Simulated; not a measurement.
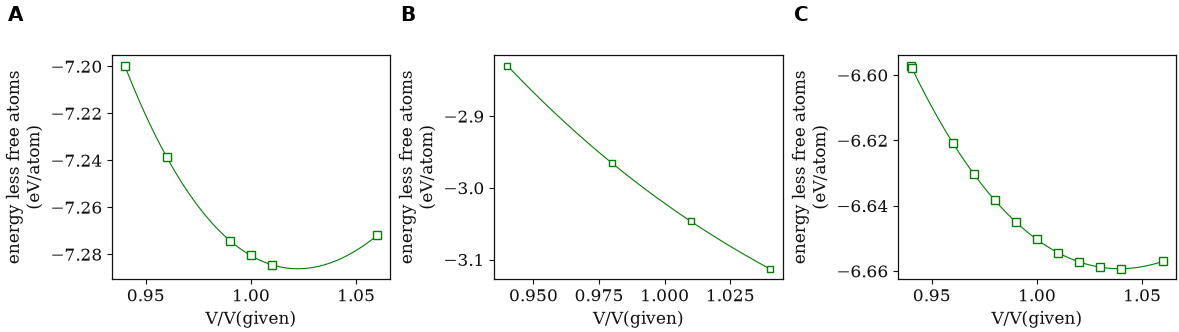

Each panel shows the energy less free atoms against V/V(given) for one of these solids: InSb, Pmmn (No. 59), 23.4 Å³/atom; Rh, Fm-3m (No. 225), 13.8 Å³/atom; Ti, Fm-3m (No. 225), 16.7 Å³/atom.

Method: periodic Kohn-Sham DFT of a crystal at fixed atoms, scaled to the stated factor times the given cell; pressure positive in compression, energy less spherical unpolarised free atoms. Level: PBE.

**Which panel belongs to which solid?**

A is Rh (energy less free atoms from −7.2845 eV/atom to −7.1997 eV/atom, V0 14.06 Å³/atom, B0 256 GPa); B is InSb (energy less free atoms from −3.1128 eV/atom to −2.8294 eV/atom); C is Ti (energy less free atoms from −6.6593 eV/atom to −6.5971 eV/atom, V0 17.39 Å³/atom, B0 109 GPa).

For InSb, limits of the calculation: no spin-orbit coupling on heavy atoms; the volumes run don't bracket the minimum of the energy, so any equilibrium value is extrapolated; shape and atomic fractions are frozen while scaling, which makes layered, chain and framework solids too stiff.

Time and hardware: 22 timed runs behind this took 4 to 92 s of wall time each (median 5.9 s), on one thread of Intel Xeon 6975P-C (Granite Rapids) or Intel Xeon Platinum 8488C (Sapphire Rapids). The hosts were shared, so the times are rough. The program was a development build.
